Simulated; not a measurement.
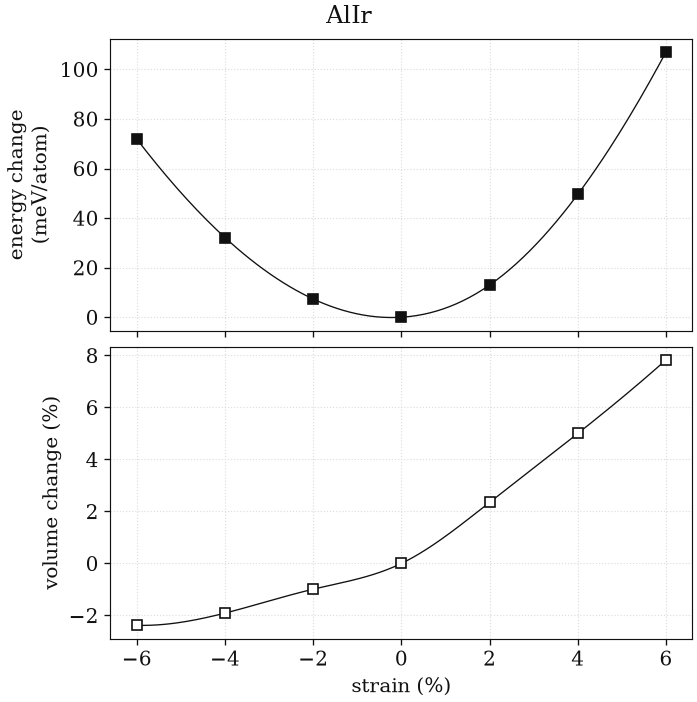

Caption: Energy change and volume change against strain for AlIr, space group Pm-3m (No. 221).

The energy rises on both sides of the starting structure, which is therefore a minimum along this path. The energy change is 72 meV/atom at strain −6 % and 107 meV/atom at 6 %; the lowest computed point is at strain 0 % (0 meV/atom). The volume change rises from −2.38 % at strain −6 % to 7.83 % at 6 %. The solid is metallic at every point.

How it was computed, with an electronic-structure code: energy, stress and cell of a relaxed crystal along a series of strains, atoms and what the cell freedom names relaxed within the symmetry; plane waves with PAW datasets, Γ-centred k mesh; energies extrapolated to zero smearing. Level: PBE, no spin polarisation.

```json
{"setting": "wave cutoff", "value": "420 eV"}
{"setting": "k mesh", "value": "14×14×14"}
{"setting": "occupations", "value": "Gaussian"}
{"setting": "smearing width", "value": "0.1 eV"}
{"setting": "strain kind", "value": "biaxial in the ab plane"}
{"setting": "cell freedom", "value": "length and tilt of c free"}
```

Cell as given: a = 3.016 Å, b = 3.016 Å, c = 3.016 Å, α = 90.00°, β = 90.00°, γ = 90.00°; 2 atoms.

Wall-clock times with 2 atoms in the input: PBE single point, 2.6 s; PBE cell relaxation (6 runs), 38 to 74 s each. They ran on one thread (processor not recorded). This isn't a like-for-like benchmark. The program was a development build.
